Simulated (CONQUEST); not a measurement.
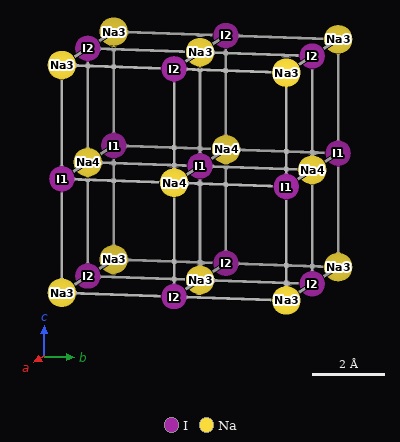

*The structure as given in the input (ball-and-stick view of the cell 2 times as large as that of the calculation, set on its symmetry axes, seen slightly off an axis; atoms are numbered from 1 in the order of the input). An atom can appear more than once, as a periodic image.*

## Run report: NaI, single-point calculation at one volume of an equation of state

NaI (Fm-3m, 4 atoms in the cell), computed with Kohn-Sham DFT of a periodic cell, PBEsol, PseudoDojo NC PBEsol, no spin polarisation (CONQUEST 1.3).

The structure derives from an entry of the Crystallography Open Database. It belongs to a series of runs on one base structure; here: volume scaled by 1.0.

What the program printed:
```
Simulation cell dimensions:     8.6492 a0 x     8.6492 a0 x    12.2318 a0

      Atomic coordinates (a0)
         Atom         X         Y         Z  Species
            1    0.0000    0.0000    6.1159        1
            2    4.3246    4.3246    0.0000        1
            3    0.0000    0.0000    0.0000        2
            4    4.3246    4.3246    6.1159        2

         Monkhorst-Pack mesh:   6 x   6 x   4 gamma-centred
        This calculation includes non-local pseudopotentials,
         with a maximum core radius of     10.45701571

    Job title: NaI
    Job to be run: static calculation

    Ground state search:
      Support functions represented with PAO basis
      1:1 PAO to SF mapping
      Non-spin-polarised electrons
      Solving for the K matrix using diagonalisation
      Using Fermi-Dirac smearing

    Integration grid size:     48 x   48 x   64

    Integration grid spacing:  0.180 a0 x 0.180 a0 x 0.191 a0

    Number of species:  2
    --------------------------------------------------------
    |   #  mass (au)  Charge (e)  SF Rad (a0)  NSF  Label  |
    --------------------------------------------------------
    |   1    126.900       7.000        6.880   13  I      |
    |   2     22.990       9.000       10.703    9  Na     |
    --------------------------------------------------------
          SCF tolerance:                 0.00000100
          SCF iterations:               100

    LibXC version:  6. 2. 2
    Using the GGA functional Perdew, Burke & Ernzerhof SOL
    Using the GGA functional Perdew, Burke & Ernzerhof SOL

           radial cut-off to be used is taken to be max PAO cut-off radius for this species:    6.503269

           greatest ang. mom. for making density from PAOs:  2

           radial cut-off to be used is taken to be max PAO cut-off radius for this species:   10.457016

           greatest ang. mom. for making density from PAOs:  1
    Minimum blocs/proc is     2304. Maximum blocs/proc is     2304
    set_atom_dens: In set_atomic_density, electrons :      32.000000000000
 matrix_size & matrix_size_padH =           44          44

    Screened ion int: energy:     -93.359707995180 Ha

    new_SC_potl: Starting.  Tolerance:  0.10000E-05

    PulayMixSC: Starting Pulay mixing, A_up =  0.500 A_dn =  0.500
    PulayMixSC: Spin non-polarised calculation.
          Harris-Foulkes Energy            :      -117.328743500617804 Ha
          (TS=0 as O(N) or entropic contribution is negligible)
          DFT Total Energy                 :      -117.321496609061199 Ha
          Total number of electrons        :        32.000000000000277
    PulayMixSC: Pulay iteration     1 residual:              0.12980E-02
          Harris-Foulkes Energy            :      -117.324206593875104 Ha
          (TS=0 as O(N) or entropic contribution is negligible)
          DFT Total Energy                 :      -117.323686059629239 Ha
          Total number of electrons        :        32.000013418912083
    PulayMixSC: Pulay iteration     2 residual:              0.47508E-03
          Harris-Foulkes Energy            :      -117.323816808820055 Ha
          (TS=0 as O(N) or entropic contribution is negligible)
          DFT Total Energy                 :      -117.323816868570901 Ha
          Total number of electrons        :        32.000023988027991
    PulayMixSC: Pulay iteration     3 residual:              0.11436E-03
          Harris-Foulkes Energy            :      -117.323820330663324 Ha
          (TS=0 as O(N) or entropic contribution is negligible)
          DFT Total Energy                 :      -117.323821333379158 Ha
          Total number of electrons        :        32.000028271207505
    PulayMixSC: Pulay iteration     4 residual:              0.27561E-04
          Harris-Foulkes Energy            :      -117.323821458577711 Ha
          (TS=0 as O(N) or entropic contribution is negligible)
          DFT Total Energy                 :      -117.323821460068075 Ha
          Total number of electrons        :        32.000029674393282
    PulayMixSC: Pulay iteration     5 residual:              0.76629E-06
    PulayMixSC: Reached SCF tolerance of  0.76629E-06 after      5 iterations
      | Number of electrons      =        32.000030
      |* band energy as 2Tr[K.H] =       -27.262635771450604 Ha
      |  screened ion-ion energy =       -93.359707995180059 Ha
      |  Ha correction           =         0.696038863639864 Ha
      |  XC correction           =         2.602482706741785 Ha
      |* Harris-Foulkes energy   =      -117.323821458577711 Ha
      |* DFT total energy        =      -117.323821460068075 Ha
      |  estimated accuracy      =         0.000000001490363 Ha

    force: Forces on atoms (Ha/a0)
    force:  Atom   X              Y              Z
    force:     1   0.0000000000   0.0000000000  -0.0000000000
    force:     2  -0.0000000000   0.0000000000   0.0000000000
    force:     3   0.0000000000  -0.0000000000  -0.0000000000
    force:     4  -0.0000000000  -0.0000000000  -0.0000000000

    force: Maximum force :        0.00000000(Ha/a0) on atom         4 in z direction
    force: Force Residual:        0.00000000 Ha/a0
    force: Total stress:          0.48726165     0.00000000    -0.00000000 GPa
                             0.00000000     0.48726165    -0.00000000
                            -0.00000000    -0.00000000     0.52517003
    force: Average pressure:     -0.49989778 GPa

    force: Finished force
    get_E_and_F: Change in energy during last step of electronic optimisation: -0.11279E-05

    BIBLIOGRAPHY: Please consider citing the following references in the conquest.bib file

    CONQUEST:         Bowler2002pt, Miyazaki2004, Nakata2020
    Basis:            Bowler2019
    DM:               Bowler:2006xr
    Pseudopotentials: Hamann2013, Bowler2019
    XC references from LibXC:
```

File coords.dat:
```
    8.6492023441     0.0000000000     0.0000000000
    0.0000000000     8.6492023441     0.0000000000
    0.0000000000     0.0000000000    12.2318192595
4
  0.0000000000   0.0000000000   0.5000000000 1 T T T
  0.5000000000   0.5000000000   0.0000000000 1 T T T
  0.0000000000   0.0000000000   0.0000000000 2 T T T
  0.5000000000   0.5000000000   0.5000000000 2 T T T
```

The run was set up as follows.

The input:
```
IO.Title NaI
IO.Coordinates coords.dat
IO.FractionalAtomicCoords T
IO.Iprint 2
IO.Iprint_init 1
General.NumberOfSpecies 2
General.PseudopotentialType hamann
AtomMove.TypeOfRun static
AtomMove.FullStress T
Grid.PointsAlongX 48
Grid.PointsAlongY 48
Grid.PointsAlongZ 64
DM.SolutionMethod diagon
Diag.MPMesh T
Diag.GammaCentred T
Diag.MPMeshX 6
Diag.MPMeshY 6
Diag.MPMeshZ 4
Diag.kT 0.00183747
minE.SCTolerance 1e-6
SC.MaxIters 100
IO.AtomChargeOutput T
%block ChemicalSpeciesLabel
1 126.900 I
2 22.990 Na
%endblock
```

Run as:
```bash
OMP_NUM_THREADS=1 Conquest
```

Key numbers:

```csv
quantity,value
outcome,converged
space group (tolerance 0.01 Å),Fm-3m (225)
electrons treated,32
free energy,−3192.5438 eV
gap on the k-point mesh,3.62 eV
pressure,−0.50 GPa
largest force (length of the vector),under 0.001 eV/Å
hardware,"1 thread of AMD EPYC (Zen 3), 32 GiB of memory available, shared host"
wall time,67 s
peak memory,0.78 GiB
```
